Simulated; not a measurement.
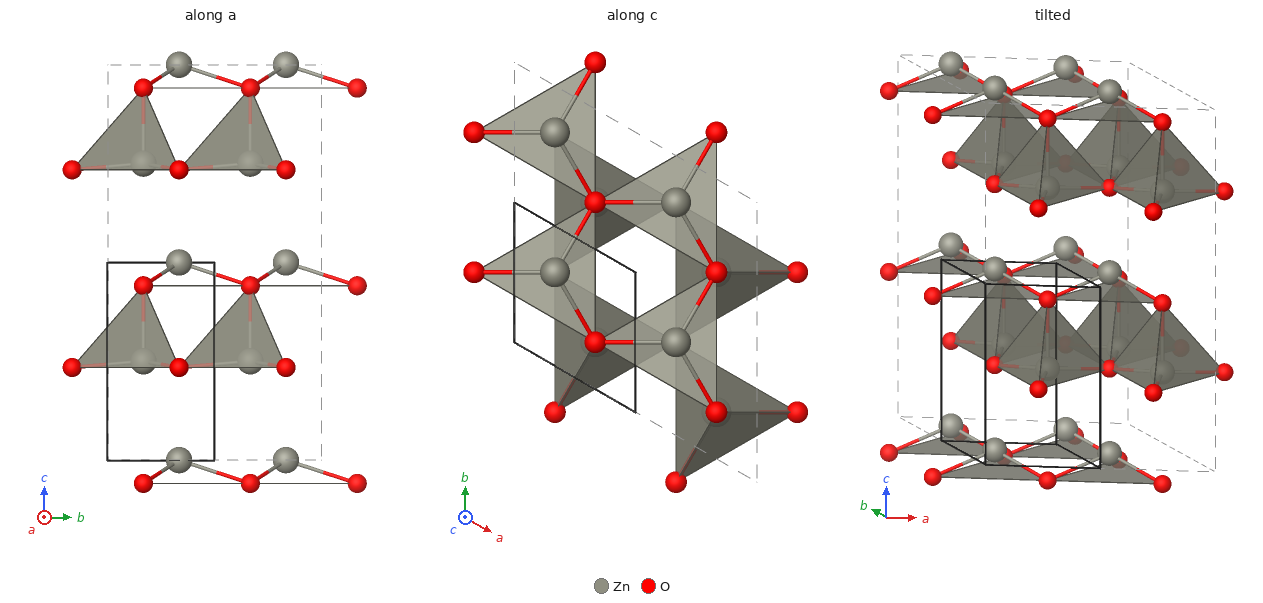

The crystal in a polyhedral representation, seen along the a axis, along the c axis and slightly off an axis. Shown are 2×2×2 repeats of the conventional unit cell, one of them outlined in solid lines. Some atoms of the next cells are drawn as well. Cell: a = 3.249 Å, b = 3.249 Å, c = 5.204 Å, α = 90.00°, β = 90.00°, γ = 120.00°.

In words:

Its composition is ZnO. The lattice is primitive hexagonal and the space group P3m1 (No. 156). Content of the cell: 2 Zn, 2 O (Z = 2). Counting contacts within bonding distance, the coordination numbers are Zn 3 to 4 (mean 3.5) and O 3 to 4 (mean 3.5).

Origin of the cell: a measured structure from the Crystallography Open Database. The cell was then strained or its atoms displaced on purpose. A calculation with the program used it as input.

At this level of theory the run's own cell isn't at rest (compressed, at 9 GPa and force components up to 2.1 eV/Å), so its distances can differ from those at equilibrium, the more so the softer the solid.

Time and hardware: the PBE single point behind this (4 atoms in its input) took 5 s (wall time) on one thread of Intel Xeon 6975P-C (Granite Rapids), with a peak memory of 0.43 GiB. The host was shared, so the time is rough. The program was a development build.
